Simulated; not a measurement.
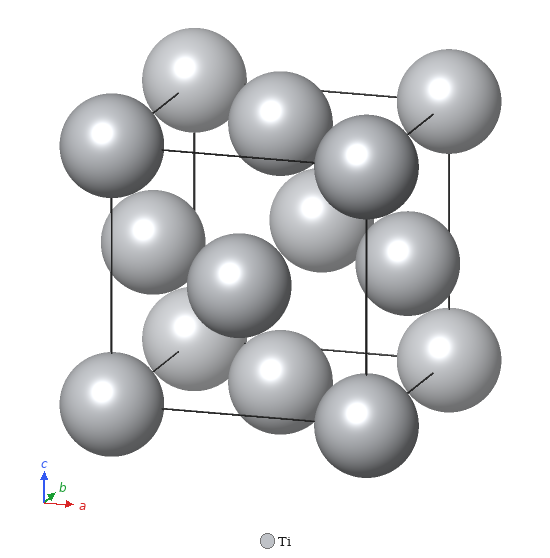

This spheres-only model is shown slightly off an axis. The parallelepiped is the conventional unit cell.

Ti, space group Fm-3m (No. 225), a = 4.24 Å, b = 4.24 Å, c = 4.24 Å, α = 90.00°, β = 90.00°, γ = 90.00°.

Level of theory and settings: unnamed code, DFT PBE, scalar-relativistic, plane waves, PAW, 420 eV cutoff, k-points about 0.14 Å⁻¹ apart, Gaussian smearing of 0.1 eV, no spin polarisation.

Metal or not?

Answer. A metal: bands cross the Fermi level.

What is the pressure at this volume?

Answer. The computed pressure is -8.7 GPa (stretched: it would shrink).

Starting structure: a structure as deposited in the Crystallography Open Database. The cell was then strained or its atoms displaced on purpose. The program was used for an electronic-structure calculation on it.

At this level of theory the cell isn't at rest (stretched, at -9 GPa), so its distances can differ from those at equilibrium, the more so the softer the solid.

The PBE single point behind this took 1.8 s on one thread of Intel Xeon Platinum 8488C (Sapphire Rapids), with a peak memory of 0.38 GiB. The host was shared, so the time is rough. The program was a development build.
